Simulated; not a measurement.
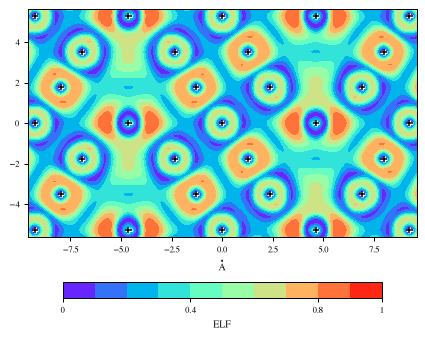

The ELF on a plane through atoms (crosses mark nuclei in the plane).

Theory: DFT PBEsol, scalar-relativistic, plane waves, PAW.

Candidates:
A. Cu, a = 3.56 Å, b = 3.56 Å, c = 3.56 Å, α = 90.00°, β = 90.00°, γ = 90.00°. Space group Fm-3m; a generated structure, not necessarily the stable one; computed without spin polarisation.
B. Ti$_{3}$AlC$_{2}$, a = 3.05 Å, b = 3.05 Å, c = 18.50 Å, α = 90.00°, β = 90.00°, γ = 120.00°. Space group P6₃/mmc; computed without spin polarisation.

> Which candidate gave the map?

Candidate B: Ti$_{3}$AlC$_{2}$ on the (110) plane of the conventional cell, which holds Ti, Al and C. Ti–C (2.06 Å): the ELF peaks at about 0.75 in the valence shell of C, 0.7 Å from its nucleus, and is about 0.30 at the midpoint. Ti–Al (2.88 Å): the ELF is about 0.45 at the midpoint.

Run times: of two timed runs behind this (PBEsol cell relaxation), the shorter needed 32 s of wall time and the longer 92 s, on 4 threads of Intel Xeon 6975P-C (Granite Rapids) or Intel Xeon Platinum 8259CL (Skylake/Cascade Lake). Shared hosts; development build.
